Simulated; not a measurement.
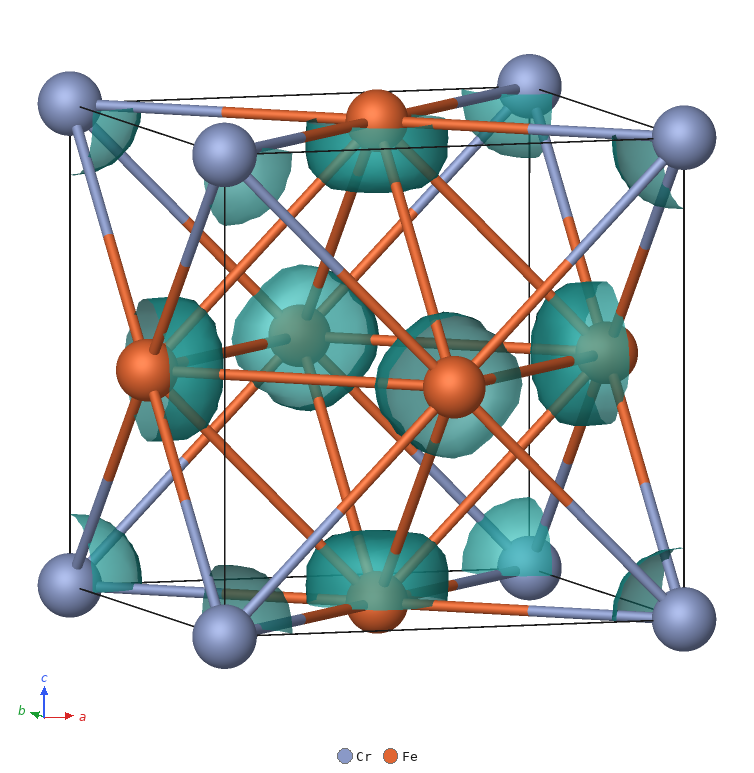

Figure. CrFe₃. Density of the Kohn–Sham states from −0.25 to +0.25 eV about the Fermi level (the states at the Fermi level), scaled to one electron a cell: teal surface at 0.08 1/Å³, in the conventional cell seen slightly off an axis.

Space group Pm-3m; the calculation finds a residual pressure of about 9 GPa at this fixed cell; spin-polarised. Net moment 3.8 μB in the 4-atom cell of the calculation; not all magnetic orders were tried. r2SCAN tends to overestimate the moments of metals. The cell comes from a database of computed structures, not from a measurement.

Theory: DFT r2SCAN, scalar-relativistic, plane waves, PAW.

In a PAW calculation such maps are meaningful between the atoms, not at the nuclei.

Input

```
crystal:
  lattice:
    - [3.56403, 0.0, 0.0]
    - [0.0, 3.56403, 0.0]
    - [0.0, 0.0, 3.56403]
  atoms:
    - { symbol: Cr, position: [0.0, 0.0, 0.0], spin: -2.83 }
    - { symbol: Fe, position: [0.0, 0.5, 0.5], spin: 2.37 }
    - { symbol: Fe, position: [0.5, 0.5, 0.0], spin: 2.37 }
    - { symbol: Fe, position: [0.5, 0.0, 0.5], spin: 2.37 }
magnetization:
  spin_polarized: true
basis:
  ecutwfc: 500
  fft_grid_basis: typed
kpoints:
  mp_grid: { grid: [10, 10, 10] }
hamiltonian:
  xc: r2scan
  pseudopotentials: { kind: paw }
scf:
  occupations: { method: gaussian, width: 0.05 }
  n_extra_bands: 10
output:
  forces: true
  stress: false
  eigenvalues: true
  bader: false
  write_density: false
  volumetric_format: npy
  populations: true
  band_densities:
    - { e_range: [-0.25, 0.25] }
    - { e_range: [-1.2, 0.0] }
    - { e_range: [0.0, 1.2] }
    - { e_range: [-9.6, -6.38] }
    - { e_range: [-6.38, -3.19] }
  dos:
    e_range: [-30, 8]
    de: 0.02
    method: { smearing: { sigma: 0.03, scheme: gaussian } }
    projected: { site_lists: { Cr: [Cr], Fe: [Fe] } }
checkpoint:
  read: start.run
  write: ck
  compress: false
  write_wavefunctions: false
  write_every: 100000
```

Run with:

```sh
dft run input.yaml --threads 2 --pin off --max-ram 4096MiB --backend cpu --events-out ev --progress --plain --runs-dir out
```

The picture shows the conventional cell (a = 3.56 Å, b = 3.56 Å, c = 3.56 Å, α = 90.00°, β = 90.00°, γ = 90.00°).

Question: Which atoms and orbitals make up these states?

Answer: Projected on a minimal set of atomic orbitals (Löwdin), they are Fe 3d (80 %) and Cr 3d (20 %).
- In space (atomic cells sized by Bader volumes) the density divides as Fe about 80 % and Cr about 20 %.
- Its net spin polarisation is −93 % (up less down).

Run time: 16 s on 2 threads of Intel(R) Xeon(R) Processor @ 2.70GHz, on a shared host, peak memory 0.62 GiB.
